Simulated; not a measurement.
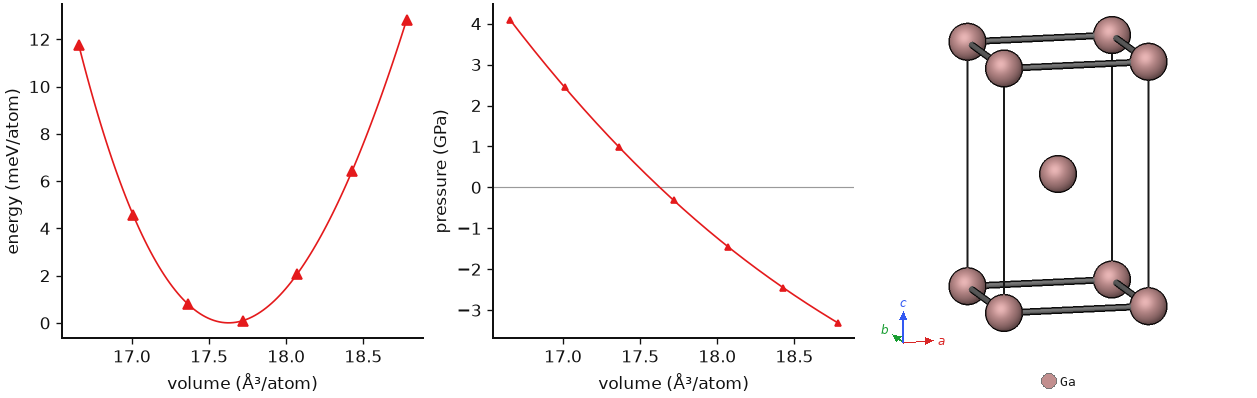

The plot gives the computed energy and pressure against volume for Ga, space group I4/mmm (No. 139). The conventional cell is drawn beside the plot.

Structure:
```yaml
crystal:
  lattice:
    - [-1.38440, 1.38440, 2.31122]
    - [1.38440, -1.38440, 2.31122]
    - [1.38440, 1.38440, -2.31122]
  atoms:
    - { symbol: Ga, position: [0.00000, 0.00000, 0.00000] }
```

Computed with an electronic-structure code: plane-wave DFT, no spin polarisation; energies at scaled volumes of the given cell, shape and fractions fixed, counted from the fit's minimum, third-order Birch-Murnaghan fit. Level: PBEsol.

| setting | value |
| --- | --- |
| k mesh | 13×13×13 |
| occupations | Fermi–Dirac |
| smearing width | 0.05 eV |
| potentials | built-in PAW |
| wave cutoff | 420 eV |
| density cutoff | 1680 eV |

**What equilibrium volume and bulk modulus follow from the curve?**

A third-order Birch–Murnaghan fit gives V0 = 17.63 Å³/atom, B0 = 62.3 GPa and B′ = 5.4.

**Read off the course of the pressure.**

It falls from 4.10 GPa at volume 16.66 Å³/atom to −3.31 GPa at 18.78 Å³/atom, and changes sign near 17.63 Å³/atom.

Note: the atomic fractions, and in a volume scan the shape, are frozen while scaling, which makes layered, chain and framework solids too stiff.

A run of the PBEsol equation of state behind this needed 23 s on one thread of Intel Xeon at 2.3 GHz. The host was shared, and the program was a development build.
